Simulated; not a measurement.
**Mending a single-point calculation on CsBr**

System: CsBr (2 atoms in the cell).
Method of run 1: DFT, PBE, all-electron LAPW.

The structure derives from an entry of the Crystallography Open Database. Text and figures count atoms from 1; the logs count them from 0 in places.

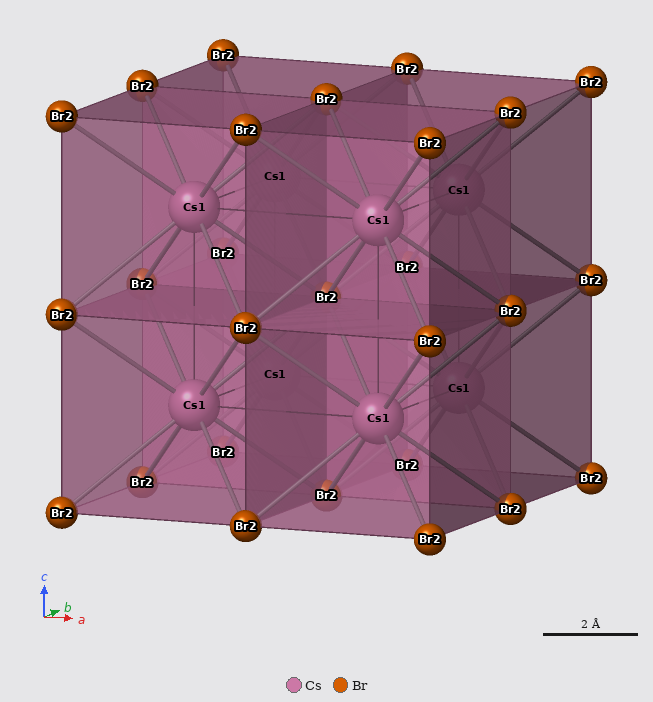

Fig. 1: The structure (polyhedral view of the cell of the calculation, seen slightly off an axis; polyhedra are completed across the faces of the cell; atoms are numbered from 1 in the order of the input). An atom can appear more than once, as a periodic image.

Input file, run 1:
```yaml
crystal:
  lattice:
    - [4.286, 0.0, 0.0]
    - [0.0, 4.286, 0.0]
    - [0.0, 0.0, 4.286]
  atoms:
    - { symbol: Cs, position: [0.0, 0.0, 0.0] }
    - { symbol: Br, position: [0.5, 0.5, 0.5] }
kpoints:
  mp_grid: { grid: [6, 6, 6] }
  KSPACING: 0.3
scf:
  occupations: { method: gaussian, width: 0.05 }
  max_iter: 50
hamiltonian:
  xc: pbe
  pseudopotentials: { kind: all_electron, lapw: { basis_error: 0.00025 } }
output:
  forces: true
  stress: true
  eigenvalues: true
```

Launched with:
```bash
dft run input.yaml --threads 1 --pin off --max-ram 2048MiB --backend cpu --events-out ev --progress --plain --runs-dir out
```

Hardware: 1 thread of Arm Neoverse V2, 24 GiB of memory available, shared host.

Output (run 1):
```
Error: YAML parse error: error: line 11 column 3: unknown field `KSPACING`, expected one of mp_grid, list, band_path, initial_grid, further_shifts
  --> <input>:11:3
   |
 9 | kpoints:
10 |   mp_grid: { grid: [6, 6, 6] }
11 |   KSPACING: 0.3
   |   ^ unknown field `KSPACING`, expected one of mp_grid, list, band_path, initial_grid, further_shifts
12 | scf:
13 |   occupations: { method: gaussian, width: 0.05 }
   |
```

Question: What went wrong, and how is the input to be mended?

Answer: This input holds a deliberate fault: a keyword of another program (`kpoints.KSPACING`). The program refused the input: “YAML parse error: error: line 11 column 3: unknown field `KSPACING`, expected one of mp_grid, list, band_path, initial_grid, further_shifts --> <input>:11:3 | 9 | kpoints: 10 | mp_grid: { grid: [6, 6, 6] } 11 | KSPACING: 0.3 | ^ unknown field `KSPACING`, expected one of mp_grid, list, band_path, initial_grid, …”

A run of the same system that converges differs from this input as follows (lines with − go, lines with + come):
```diff
-  KSPACING: 0.3
-  max_iter: 50
```

Output, shortened to warnings, some set-up lines, iterations and results (run 2):
```
Basis set: ecut = 119.76312187201269 eV, 251 PW (Γ), exchange–correlation at level 2
Symmetry: 48 space group operations
k-points: 20 of 216
Initial density: superposition of atomic densities (chi_scale 0.1, normalization cell, long waves kept (reshape's long-wave potential 0.00 eV rms))
[...]
SCF iter   1: F=—  HF=-282814.481593 eV  |F-HF|=—  |Δ(HF+E_count)|=         —  Δρ=1.19e-2  dr2=3.41e-1  ethr=6.82e-4  ⟨swp⟩=2.9  Hψ=3554  notcnv=0
SCF iter   2: F=—  HF=-282814.227009 eV  |F-HF|=—  |Δ(HF+E_count)|=   2.55e-1  Δρ=5.77e-3  dr2=8.84e-2  ethr=6.82e-4  ⟨swp⟩=2.6  Hψ=2047  notcnv=0
SCF iter   3: F=—  HF=-282814.221111 eV  |F-HF|=—  |Δ(HF+E_count)|=   5.90e-3  Δρ=3.49e-3  dr2=3.38e-2  ethr=1.77e-4  ⟨swp⟩=2.0  Hψ=1985  notcnv=0
SCF iter   4: F=—  HF=-282814.224552 eV  |F-HF|=—  |Δ(HF+E_count)|=         —  Δρ=8.66e-4  dr2=2.13e-3  ethr=4.26e-6  ⟨swp⟩=2.0  Hψ=3206  notcnv=0
SCF iter   5: F=—  HF=-282814.224730 eV  |F-HF|=—  |Δ(HF+E_count)|=   1.78e-4  Δρ=2.05e-4  dr2=5.33e-5  ethr=4.25e-6  ⟨swp⟩=2.8  Hψ=1980  notcnv=0
SCF iter   6: F=—  HF=-282814.224823 eV  |F-HF|=—  |Δ(HF+E_count)|=   9.31e-5  Δρ=4.68e-5  dr2=2.00e-6  ethr=1.07e-7  ⟨swp⟩=3.0  Hψ=2042  notcnv=0
SCF iter   7: F=—  HF=-282814.224837 eV  |F-HF|=—  |Δ(HF+E_count)|=   1.36e-5  Δρ=2.70e-5  dr2=6.53e-7  ethr=4.00e-9  ⟨swp⟩=3.0  Hψ=2057  notcnv=0
SCF iter   8: F=-282814.224839 eV  HF=-282814.224839 eV  |F-HF|=7.67e-8  |Δ(HF+E_count)|=   1.77e-6  Δρ=5.64e-6  dr2=3.81e-8  ethr=1.31e-9  ⟨swp⟩=3.0  Hψ=2067  notcnv=0
SCF 1 converged in 8 iterations: F = -282814.224839 eV  dr2 = 3.81e-8
SCF converged after 8 iterations
Free energy (F): -282814.224839 eV
Harris-Foulkes:  -282814.224839 eV  (|F-HF|=7.67e-8)
Internal energy: -282814.224839 eV  (E = F + TS)
E sigma→0 (E₀):  -282814.224839 eV
Fermi energy:    7.755672 eV
--- Per-component energies (eV) ---
  E_band       = -3422.819899
  E_kinetic    = 297962.660499
  E_xc         = -7753.996858
  E_electrostatic = -573022.888480  (all electrons and nuclei)
  E_smearing   = -0.000000  (= −TS)
  E_closure    = 0.000000  (closes the sum)
  E_atoms      = -282808.241084  (free atoms, spherical and without spin; not in F)
  Σ components = -282814.224839   (vs F -282814.224839, Δ=0.00e0)
  Basis errors (estimates in eV, not in F): energy 1.1e-4 per atom: plane waves 9.8e-5 (6.9e-5 summed), levels above the bands 0.0e0, relativity 1.2e-8, radial functions 1.2e-5, core shells 1.8e-7; eigenvalues (radial functions only) 8.7e-6; not estimated: angular momenta, meshes, grids; target …
--- Forces (eV/Å), atoms counted from 1 ---
  atom   1  Cs     0.00000000    -0.00000000     0.00000000
  atom   2  Br     0.00000000    -0.00000000     0.00000000
  max |Σ_I F_I| component: 1.58e-30 eV/Å
--- Stress (GPa, compression-positive) ---
        1.052302      -0.000000       0.000000
       -0.000000       1.052302       0.000000
        0.000000       0.000000       1.052302
  P = ⅓ Tr σ = 1.0523 GPa (10.523 kbar)
```

The two runs side by side:

| quantity | run 1 | run 2 |
| --- | --- | --- |
| outcome | refused | converged |
| free energy per atom (eV) | – | −141407.1124 |
| gap on the mesh (eV) | – | 4.53 |
| pressure (GPa) | – | 1.05 |
| volume per atom (Å³) | – | 39.37 |
| largest force (eV/Å) | – | 0.000 |
| SCF iterations | – | 8 |
| irreducible k-points | – | 20 |
| plane waves at Γ | – | 251 |
